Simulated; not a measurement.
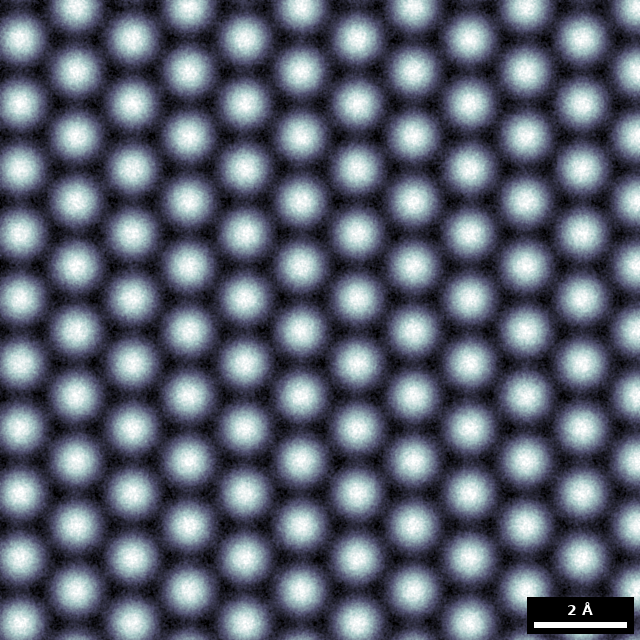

An image along [111] of one of the structures below (computed or model cells, partly hypothetical, each in its standard cell). Simulated incoherent Z contrast: every atom adds Z^1.7 spread by a probe of 1.02 Å full width; channelling and multiple scattering are left out. The display is stretched by a gamma of 0.8; percentages refer to the linear signal. Shot noise was added.

A. Co
Space group Fm-3m (No. 225). a = 3.478 Å, b = 3.478 Å, c = 3.478 Å, α = 90.00°, β = 90.00°, γ = 90.00°
```json
{"atom": "Co", "site": "4a", "symmetry": "m-3m", "x": "0.0000", "y": "0.0000", "z": "0.0000"}
```

B. Co
Space group Fd-3m:1 (No. 227). a = 4.925 Å, b = 4.925 Å, c = 4.925 Å, α = 90.00°, β = 90.00°, γ = 90.00°
| atom | site | symmetry | x | y | z |
| --- | --- | --- | --- | --- | --- |
| Co | 8b | -43m | 0.2500 | 0.2500 | 0.7500 |

C. Co
Space group Pm-3m (No. 221). a = 2.252 Å, b = 2.252 Å, c = 2.252 Å, α = 90.00°, β = 90.00°, γ = 90.00°
| atom | site | symmetry | x | y | z |
| --- | --- | --- | --- | --- | --- |
| Co | 1a | m-3m | 0.0000 | 0.0000 | 0.0000 |

D. Co
Space group P6_3/mmc (No. 194). a = 2.454 Å, b = 2.454 Å, c = 3.968 Å, α = 90.00°, β = 90.00°, γ = 120.00°
| atom | site | symmetry | x | y | z |
| --- | --- | --- | --- | --- | --- |
| Co | 2c | -6m2 | 0.3333 | 0.6667 | 0.2500 |

### Which of them gives this image?

A, Co. Along [111] the projected cells are A 1.42 × 1.42 Å, 120°; B 2.01 × 2.01 Å, 120°; C 1.84 × 1.84 Å, 120°; D 2.09 × 2.37 Å, 116°. The image repeats as A does.

Structure A: the input geometry of an electronic-structure calculation (not necessarily at equilibrium); the starting structure was generated, so it need not be a known form of this composition.

Cost: 4 timed runs behind this took 2.2 s to 2.7 min of wall time each, on 1 to 2 threads of Intel Xeon Platinum 8259CL (Skylake/Cascade Lake) or Intel Xeon Platinum 8488C (Sapphire Rapids), where recorded. Some hosts were shared, and the program was a development build.
